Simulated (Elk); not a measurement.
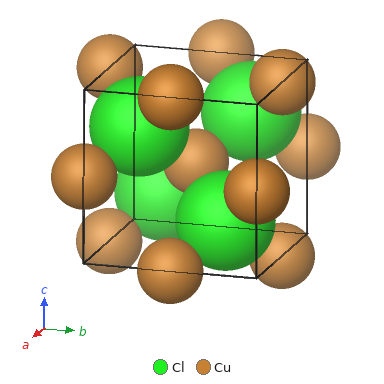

The image is a space-filling drawing of a crystal, viewed slightly off an axis. The edges of the drawn cell (a repeat of the simulation cell) are marked. Cell: a = 5.247 Å, b = 5.247 Å, c = 5.247 Å, α = 90.70°, β = 90.70°, γ = 90.70°.

What is this?

It has the composition CuCl. Strictly the space group is R3m (No. 160, within 0.01 Å). It is a distorted form of a face-centred cubic structure, space group F-43m (No. 216) within 0.25 Å: zinc blende (sphalerite type). The cell has 8 atoms, namely 4 Cu, 4 Cl. Cl is linked to four Cu in a tetrahedral arrangement at about 2.3 Å. Cu is linked to four Cl in a tetrahedral arrangement at about 2.3 Å.

Provenance: a structure listed in the Materials Project. The cell was then strained or its atoms displaced on purpose. It went into a calculation with Elk.

Timing: the Elk run behind this (2 atoms in its input) took 1.9 min on one thread of Arm Neoverse V2. Command: `OMP_NUM_THREADS=1 elk`. The host was shared, so the time is rough.
